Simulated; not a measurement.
```
CELL_PARAMETERS angstrom
1.90051 3.33989 0.13937
3.91979 -0.06857 -0.09771
0.11986 1.89478 -6.27201
ATOMIC_POSITIONS crystal
Al 0.01499 0.99641 0.99055
Ga 0.98536 0.51461 0.50768
As 0.25286 0.86300 0.62894
As 0.24679 0.37598 0.12283
```

Space group P1; a structure from a database of computed crystals, not necessarily the ambient phase; changed on purpose from its base cell (all atoms moved at random (sigma 0.03 A a component), cell strained at random (sigma 0.03)); not relaxed (largest force 1.4 eV/Å); computed pressure about 7 GPa in this cell.

The calculation used an electronic-structure code, DFT PBEsol, scalar-relativistic, plane waves, PAW.

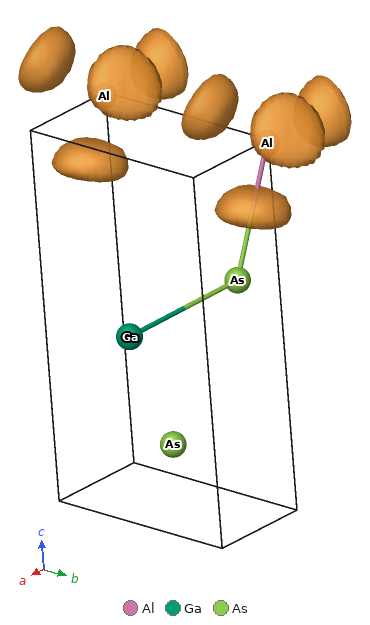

AlGaAs$_{2}$. Isosurface of the ELF at 0.8 (orange), seen at an oblique angle. Only the valence region is drawn (cores and ρ < 0.01 e/Å³ removed). Sticks mark near contacts.

Core electrons are frozen (PAW), and the valence fields are smoothed inside the atomic spheres.

Q: Describe the localisation domains.

A: The ELF exceeds this value in four regions between bonded Al–As atoms (shared pairs), counted in one cell of 4 atoms. Any copies at cell faces, edges or corners count once. Profiles from the grid: Ga–As (2.31 Å): the ELF peaks at about 0.75 between the atoms, as expected for a covalent bond. Al–As (2.32 Å): the ELF peaks at about 0.95 between the atoms, as expected for localised, covalent bonding.

The PBEsol single point behind this (4 atoms in its input) took 2.4 min of wall time on 2 threads of Arm Neoverse V1, with a peak memory of 1.6 GiB. Command: `dft run input.yaml --threads 2 --pin off --max-ram 5120MiB --backend cpu --events-out ev --progress --plain --runs-dir out`. The host was shared with other jobs. The program was a development build.
